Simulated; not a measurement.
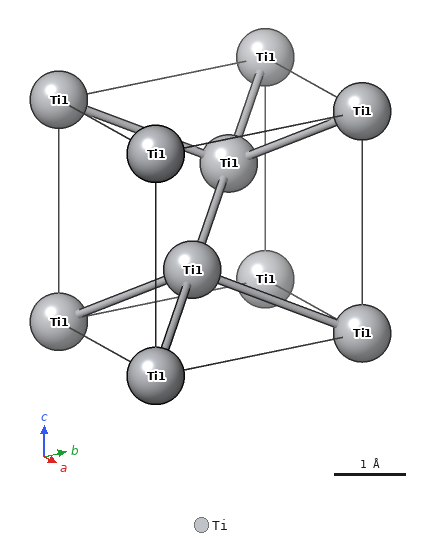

Fig. 1: The structure as given in the input (ball-and-stick view of the cell 3 times as large as that of the calculation, set on its symmetry axes, seen at an oblique angle; atoms are numbered from 1 in the order of the input).

# Ti: a changed input and its effect

System: Ti (R-3m, 1 atom in the cell).
Method of run 1: DFT PBE, scalar-relativistic, plane waves, PAW, no spin polarisation.

The structure derives from an entry of the Crystallography Open Database. Text and figures count atoms from 1; the logs count them from 0 in places.

### Input, run 1
```yaml
crystal:
  lattice:
    - [-1.64991063, 1.64991063, 1.45299063]
    - [1.84683063, -1.84683063, 1.84683063]
    - [1.45299063, 1.64991063, -1.64991063]
  atoms:
    - { symbol: Ti, position: [0.0, 0.0, 0.0] }
basis:
  ecutwfc: 420
kpoints:
  mp_grid: { grid: [18, 18, 18] }
hamiltonian:
  xc: pbe
scf:
  occupations: { method: gaussian, width: 0.1 }
output:
  forces: true
  stress: true
  eigenvalues: true
  populations: true
```

Hardware: 1 thread of an Arm (aarch64) CPU, shared host.

### Output, shortened to warnings, some set-up lines, iterations and results (run 1)
```
Basis set: ecut = 420 eV, 363 PW (Γ), exchange–correlation on 40×48×40 points (8 copies of the dense FFT grid, shifted against one another)
Symmetry: 12 space group operations
k-points: 580 of 5832
Initial density: superposition of atomic densities (neutral atoms: chi_scale 0, normalization atom), corrected by the library's trained network
[...]
SCF iter   1: F=—  HF=-2499.453175 eV  |F-HF|=—  |Δ(HF+E_count)|=         —  Δρ=2.64e-3  dr2=1.04e-3  ethr=1.77e-3  ⟨swp⟩=4.4  Hψ=31047  notcnv=0
SCF iter   2: F=—  HF=-2499.452804 eV  |F-HF|=—  |Δ(HF+E_count)|=   3.71e-4  Δρ=1.29e-3  dr2=1.62e-4  ethr=8.64e-6  ⟨swp⟩=1.9  Hψ=13313  notcnv=0
SCF iter   3: F=—  HF=-2499.452773 eV  |F-HF|=—  |Δ(HF+E_count)|=   3.12e-5  Δρ=4.60e-4  dr2=1.75e-5  ethr=1.35e-6  ⟨swp⟩=2.7  Hψ=9403  notcnv=0
SCF iter   4: F=—  HF=-2499.452779 eV  |F-HF|=—  |Δ(HF+E_count)|=   6.50e-6  Δρ=1.62e-4  dr2=2.11e-6  ethr=1.46e-7  ⟨swp⟩=1.0  Hψ=5845  notcnv=0
SCF iter   5: F=-2499.452781 eV  HF=-2499.452781 eV  |F-HF|=4.12e-8  |Δ(HF+E_count)|=   1.59e-6  Δρ=2.16e-5  dr2=2.47e-8  ethr=1.76e-8  ⟨swp⟩=1.9  Hψ=6599  notcnv=0
SCF iter   6: F=-2499.452781 eV  HF=-2499.452781 eV  |F-HF|=2.53e-10  |Δ(HF+E_count)|=   4.31e-8  Δρ=1.57e-6  dr2=1.04e-10  ethr=2.06e-10  ⟨swp⟩=2.0  Hψ=18066  notcnv=0
SCF 1 converged in 6 iterations: F = -2499.452781 eV  dr2 = 1.04e-10
SCF converged after 6 iterations
Free energy (F): -2499.452781 eV
Harris-Foulkes:  -2499.452781 eV  (|F-HF|=2.53e-10)
Internal energy: -2499.438789 eV  (E = F + TS)
E sigma→0 (E₀):  -2499.445785 eV
Entropy (-TS):   -0.013992 eV (-13.992 meV/atom)
Fermi energy:    12.736732 eV
--- Per-component energies (eV) ---
  E_band       = -161.303099
  E_kinetic    = 272.469826
  E_local      = -834.334154  (includes V_loc(G=0)·N_el)
  E_nonlocal   = 8.722516
  E_hartree    = 342.454854
  E_xc         = -97.241419
  E_vxc        = -121.638751  (∫ρ·V_xc dr)
  E_paw        = -1047.919136  (= ΣΔE_a)
  E_vpaw       = -171.432387  (= ΣTr[D̂ρ^β])
  E_aug_tail   = 0.000127  (compensation charges beyond the density's cutoff)
  E_ewald      = -1143.591402
  E_smearing   = -0.013992  (= −TS)
  E_closure    = 0.000000  (closes the sum)
  Σ components = -2499.452781   (vs F -2499.452781, Δ=0.00e0)
--- Forces (eV/Å), atoms counted from 1 ---
  atom   1  Ti     0.00000000     0.00000000    -0.00000000
  max |Σ_I F_I| component: 4.11e-33 eV/Å
--- Stress (GPa, compression-positive) ---
       -2.585622       5.188835      -5.188835
        5.188835      -2.585622       5.188835
       -5.188835       5.188835      -2.585622
  P = ⅓ Tr σ = -2.5856 GPa (-25.856 kbar)
--- Löwdin populations: 1 site ---
  site symbol       q [e]
     0     Ti     11.8693
  spilling = 0.010892 (of n_electrons = 12.000000)
```

The input of run 2 differs as follows (lines with − go, lines with + come):
```diff
-    - [-1.64991063, 1.64991063, 1.45299063]
-    - [1.84683063, -1.84683063, 1.84683063]
-    - [1.45299063, 1.64991063, -1.64991063]
+    - [-1.66010124, 1.67304873, 1.69641657]
+    - [1.6707021, -1.68840849, 1.72237719]
+    - [1.69292124, 1.72122849, -1.71177633]
-  mp_grid: { grid: [18, 18, 18] }
+  mp_grid: { grid: [16, 16, 16] }
```

Predict how the results change.

With the same functional and potentials, run 2 lies 25.6 meV per atom lower (other lines of the input change too). The pressure goes from −2.59 to −10.57 GPa. The volume per atom goes from 17.78 to 19.51 Å³. The number of SCF iterations is the same. The irreducible k-points go from 580 to 2052. The plane waves at Γ go from 363 to 377.

### Output, shortened to warnings, some set-up lines, iterations and results (run 2)
```
Basis set: ecut = 420 eV, 377 PW (Γ), exchange–correlation on 40×40×40 points (8 copies of the dense FFT grid, shifted against one another)
Symmetry: 2 space group operations
k-points: 2052 of 4096
Initial density: superposition of atomic densities (neutral atoms: chi_scale 0, normalization atom), corrected by the library's trained network
[...]
SCF iter   1: F=—  HF=-2499.478643 eV  |F-HF|=—  |Δ(HF+E_count)|=         —  Δρ=2.22e-3  dr2=1.01e-3  ethr=1.77e-3  ⟨swp⟩=4.4  Hψ=111064  notcnv=0
SCF iter   2: F=—  HF=-2499.478365 eV  |F-HF|=—  |Δ(HF+E_count)|=   2.78e-4  Δρ=1.32e-3  dr2=2.30e-4  ethr=8.38e-6  ⟨swp⟩=2.0  Hψ=47189  notcnv=0
SCF iter   3: F=—  HF=-2499.478312 eV  |F-HF|=—  |Δ(HF+E_count)|=   5.36e-5  Δρ=4.59e-4  dr2=1.44e-5  ethr=1.92e-6  ⟨swp⟩=2.8  Hψ=33974  notcnv=0
SCF iter   4: F=—  HF=-2499.478337 eV  |F-HF|=—  |Δ(HF+E_count)|=   2.47e-5  Δρ=8.76e-5  dr2=7.84e-7  ethr=1.20e-7  ⟨swp⟩=2.8  Hψ=32254  notcnv=0
SCF iter   5: F=-2499.478337 eV  HF=-2499.478337 eV  |F-HF|=2.15e-8  |Δ(HF+E_count)|=   7.05e-7  Δρ=1.24e-5  dr2=8.01e-9  ethr=6.54e-9  ⟨swp⟩=2.0  Hψ=24638  notcnv=0
SCF iter   6: F=-2499.478337 eV  HF=-2499.478337 eV  |F-HF|=1.56e-9  |Δ(HF+E_count)|=   2.31e-8  Δρ=3.01e-6  dr2=2.11e-9  ethr=6.68e-11  ⟨swp⟩=1.5  Hψ=65140  notcnv=0
SCF 1 converged in 6 iterations: F = -2499.478337 eV  dr2 = 2.11e-9
SCF converged after 6 iterations
Free energy (F): -2499.478337 eV
Harris-Foulkes:  -2499.478337 eV  (|F-HF|=1.56e-9)
Internal energy: -2499.464466 eV  (E = F + TS)
E sigma→0 (E₀):  -2499.471402 eV
Entropy (-TS):   -0.013871 eV (-13.871 meV/atom)
Fermi energy:    11.406304 eV
--- Per-component energies (eV) ---
  E_band       = -179.085738
  E_kinetic    = 269.769336
  E_local      = -876.767487  (includes V_loc(G=0)·N_el)
  E_nonlocal   = 8.258092
  E_hartree    = 355.351493
  E_xc         = -96.434279
  E_vxc        = -120.538485  (∫ρ·V_xc dr)
  E_paw        = -1047.365008  (= ΣΔE_a)
  E_vpaw       = -170.511951  (= ΣTr[D̂ρ^β])
  E_aug_tail   = 0.000118  (compensation charges beyond the density's cutoff)
  E_ewald      = -1112.276732
  E_smearing   = -0.013871  (= −TS)
  E_closure    = 0.000000  (closes the sum)
  Σ components = -2499.478337   (vs F -2499.478337, Δ=0.00e0)
--- Forces (eV/Å), atoms counted from 1 ---
  atom   1  Ti     0.00000000     0.00000000     0.00000000
  max |Σ_I F_I| component: 0.00e0 eV/Å
--- Stress (GPa, compression-positive) ---
      -10.820599      -0.609069      -0.168016
       -0.609069     -10.534326       0.273545
       -0.168016       0.273545     -10.356732
  P = ⅓ Tr σ = -10.5706 GPa (-105.706 kbar)
--- Löwdin populations: 1 site ---
  site symbol       q [e]
     0     Ti     11.8479
  spilling = 0.012676 (of n_electrons = 12.000000)
```

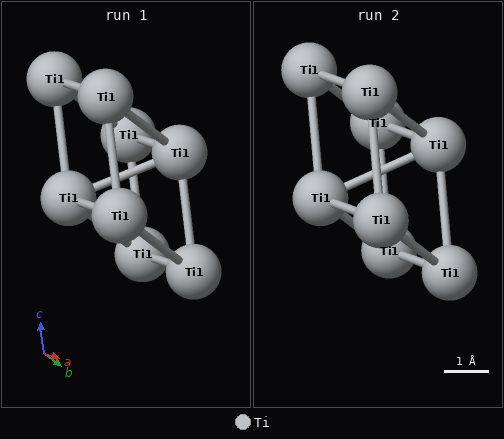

Fig. 2: The two input geometries at one scale (ball-and-stick view of the cell of the calculation, seen slightly off an axis). No atom moves by more than 0.005 Å relative to the cell. The volume changes by +9.7 %, with a 2.749 → 2.904 Å (+5.6 %), b 3.199 → 2.934 Å (−8.3 %), c 2.749 → 2.960 Å (+7.7 %), α 112.8° → 110.4°, β 105.9° → 109.3°, γ 112.8° → 108.3°. Among the contacts that change: Ti1–Ti1 3.199 → 2.934 Å.

### The two runs side by side

```tsv
quantity	run 1	run 2
outcome	converged	converged
free energy per atom (eV)	−2499.4528	−2499.4783
energy per atom, smearing taken to zero (eV)	−2499.4458	−2499.4714
gap on the mesh (eV)	0.00	0.00
pressure (GPa)	−2.59	−10.57
volume per atom (Å³)	17.78	19.51
largest force (eV/Å)	0.000	0.000
SCF iterations	6	6
irreducible k-points	580	2052
plane waves at Γ	363	377
wall time (shared host)	6.9 s	28 s
```

For run 2: The cell is under a tension of 10.6 GPa at this level, so it is not at its volume of zero pressure.
